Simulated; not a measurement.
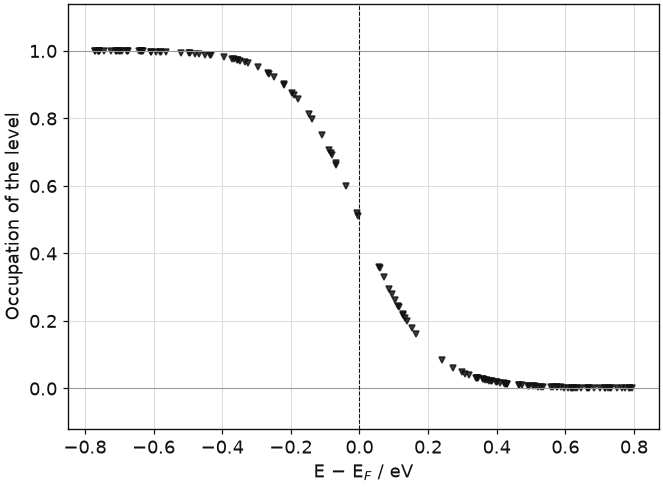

Occupations of the one-electron levels of the k mesh against their energy, from a run on CaMn₂P₂, space group P-3m1 (No. 164), 5 atoms in the cell, with the program.

> Which smearing scheme was used (Fermi-Dirac, Gaussian, Methfessel-Paxton or cold), and about what width?

Fermi-Dirac smearing with a width of 0.1 eV. The occupations stay between 0 and 1 and have long exponential tails; the slope at the Fermi level is 1/(4 × width).

Time and hardware: the run behind this (5 atoms in its input) needed 13 s of wall time on one thread of Arm Neoverse V1. The host was shared, and the program was a development build.
